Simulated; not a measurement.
A series of calculations on TaN

### Relaxation

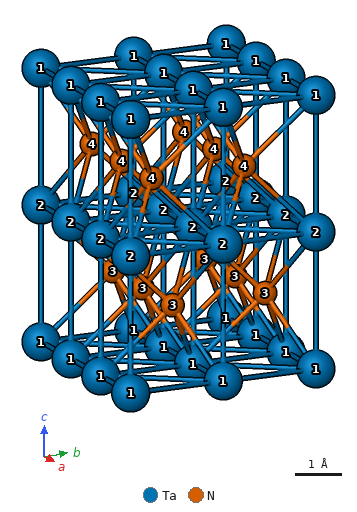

Crystalline TaN (set up in P6_3/mmc), before the relaxation. A ball-and-stick model of the cell of the calculation, repeated 3 × 2 × 1 with one cell outlined, seen slightly off an axis.

Case: biaxial strain in the a-b plane of -4.0 %; c and atoms relaxed.

Method: DFT PBE, scalar-relativistic, plane waves, PAW.

The input:
```yaml
crystal:
  lattice:
    - [2.800438328, 0.0, 0.0]
    - [-1.400219164, 2.4252507338, 0.0]
    - [0.0, 0.0, 6.0569273564]
  atoms:
    - { symbol: Ta, position: [0.0, 0.0, 0.0] }
    - { symbol: Ta, position: [0.0, 0.0, 0.5] }
    - { symbol: "N", position: [0.3333333333, 0.6666666667, 0.25] }
    - { symbol: "N", position: [0.6666666667, 0.3333333333, 0.75] }
basis:
  ecutwfc: 420
kpoints:
  mp_grid: { grid: [18, 18, 8] }
hamiltonian:
  xc: pbe
scf:
  occupations: { method: gaussian, width: 0.1 }
output:
  forces: true
  stress: true
  eigenvalues: true
relax:
  adjacent_minimum: "off"
  f_tol: 0.008
  max_steps: 40
  cell: { stress_tol: 0.015, fix: [a, b, gamma] }
```

### What does the optimiser find from here?

No atom moves by more than 0.005 Å relative to the cell. The drawn cell changes as follows: a = b unchanged at 2.800 Å, c 6.057 → 6.000 Å (−0.9 %); the volume changes by −0.9 %. Among the contacts that change: Ta1–Ta2 3.028 → 3.000 Å, Ta1–N3 2.215 → 2.205 Å. The space group stays P6_3/mmc (No. 194). After 4 accepted moves (6 points after the start) the energy has fallen by 10.3 meV per cell of the calculation. All forces vanish by symmetry, so only the cell relaxes. The pressure goes from 19.99 to 24.05 GPa. The SCF was repeated twice at an unchanged geometry on a basis and grid sized afresh for the cell, which shifted the energy by 1.1 meV per cell of the calculation at most. The run took roughly 60 core-seconds on a shared host.

Step by step:

```json
{"step": "0", "E − E(0), meV/atom": "0.00", "pressure, GPa": "19.99", "volume, Å³/atom": "10.284", "note": ""}
{"step": "1", "E − E(0), meV/atom": "-1.78", "pressure, GPa": "27.03", "volume, Å³/atom": "10.122", "note": ""}
{"step": "2", "E − E(0), meV/atom": "-2.83", "pressure, GPa": "23.98", "volume, Å³/atom": "10.190", "note": ""}
{"step": "3", "E − E(0), meV/atom": "-2.84", "pressure, GPa": "24.06", "volume, Å³/atom": "10.188", "note": ""}
{"step": "4", "E − E(0), meV/atom": "-2.57", "pressure, GPa": "24.02", "volume, Å³/atom": "10.188", "note": "same geometry, new basis"}
{"step": "5", "E − E(0), meV/atom": "-2.57", "pressure, GPa": "24.05", "volume, Å³/atom": "10.188", "note": ""}
{"step": "6", "E − E(0), meV/atom": "-2.57", "pressure, GPa": "24.05", "volume, Å³/atom": "10.188", "note": "same geometry, new basis"}
```

The end point in the same view:

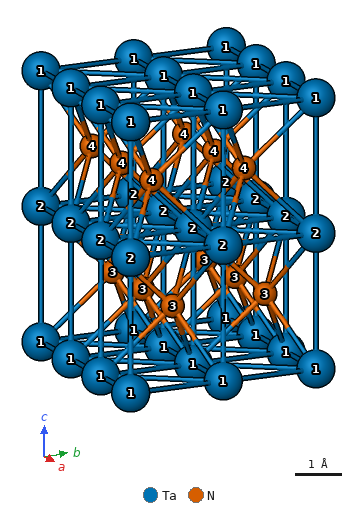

### Relaxation

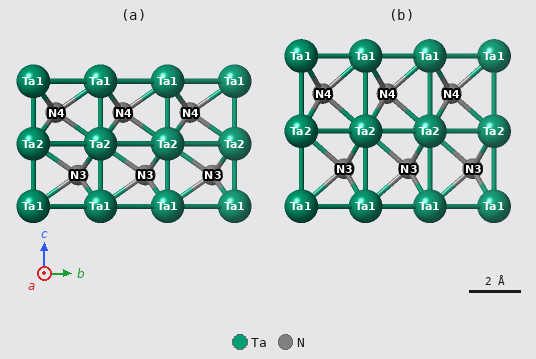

The structure of crystalline TaN (set up in P6_3/mmc) (coarse preliminary run) before (left) and after (right) a relaxation, at one scale.

A ball-and-stick model of the cell of the calculation, repeated 1 × 3 × 1 with one cell outlined, seen along the a axis.

All numbers below come from DFT PBE, scalar-relativistic, plane waves, PAW.

The input:
```yaml
crystal:
  lattice:
    - [3.0480019786, 0.0, 0.0]
    - [-1.5240009893, 2.6396471442, 0.0]
    - [0.0, 0.0, 4.918]
  atoms:
    - { symbol: Ta, position: [0.0, 0.0, 0.0] }
    - { symbol: Ta, position: [0.0, 0.0, 0.5] }
    - { symbol: "N", position: [0.3333333333, 0.6666666667, 0.25] }
    - { symbol: "N", position: [0.6666666667, 0.3333333333, 0.75] }
basis:
  ecutwfc: 420
kpoints:
  mp_grid: { grid: [9, 9, 4] }
hamiltonian:
  xc: pbe
scf:
  occupations: { method: gaussian, width: 0.1 }
output:
  forces: true
  stress: true
  eigenvalues: true
relax:
  adjacent_minimum: "off"
  f_tol: 0.05
  max_steps: 80
  cell: { stress_tol: 0.5 }
```

> What changed between the two?

The energy falls by 2.747 eV per cell of the calculation in 6 accepted moves (8 points after the start). All forces vanish by symmetry, so only the cell relaxes. Pressure: 59.51 GPa at the start and 0.00 GPa at the end. The SCF was repeated twice at an unchanged geometry on a basis and grid sized afresh for the cell, which shifted the energy by 89.6 meV per cell of the calculation at most. The atoms keep their places relative to the cell (all moves are under 0.005 Å). The drawn cell changes as follows: a = b 3.048 → 2.918 Å (−4.3 %), c 4.918 → 5.911 Å (+20.2 %); the volume changes by +10.1 %. Near-neighbour distances that change, for instance: Ta1–Ta2 2.459 → 2.956 Å, Ta1–Ta1 3.048 → 2.918 Å, Ta1–N3 2.147 → 2.241 Å. Bond angles that change, for instance: Ta1–N4–Ta2 69.9° → 82.5°, Ta1–N4–Ta1 90.5° → 81.2°, Ta1–N4–Ta2 131.6° → 135.8°. The space group stays P6_3/mmc (No. 194).

### Series

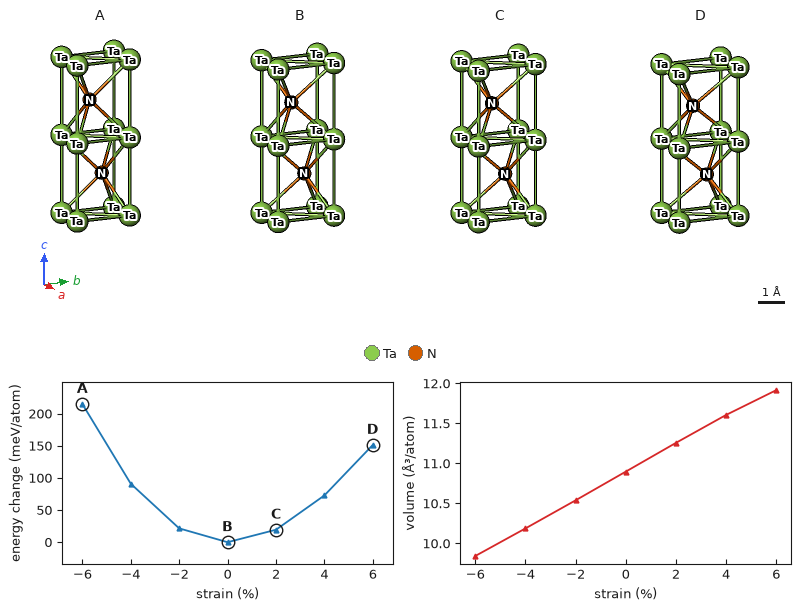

Members of a series of calculations on a crystal of TaN (set up in P6_3/mmc), marked on the first curve. Style: ball-and-stick. Shown: the cell of the calculation, slightly off an axis.

Theory: DFT PBE, scalar-relativistic, plane waves, PAW. (plane-wave cutoff 420 eV; k-point mesh 18 × 18 × 8; occupations gaussian; smearing width 0.1 eV; no spin polarisation)

Describe the series.

Answer. Biaxial strain in the a–b plane, c and atoms relaxed. A (strain −6.0 %): energy change 215 meV/atom, volume 9.84 Å³ per atom. B (strain 0.0 %): energy change 0.0 meV/atom, volume 10.90 Å³ per atom. C (strain 2.0 %): energy change 19.4 meV/atom, volume 11.26 Å³ per atom. D (strain 6.0 %): energy change 151 meV/atom, volume 11.92 Å³ per atom. The rest compares A with D. The drawn cell changes as follows: a = b 2.742 → 3.092 Å (+12.8 %), c 6.046 → 5.756 Å (−4.8 %); the volume changes by +21.1 %. Near-neighbour distances before and after: Ta–Ta 2.742 → 3.092 Å, Ta–Ta 3.023 → 2.878 Å, N–Ta 2.189 → 2.293 Å.
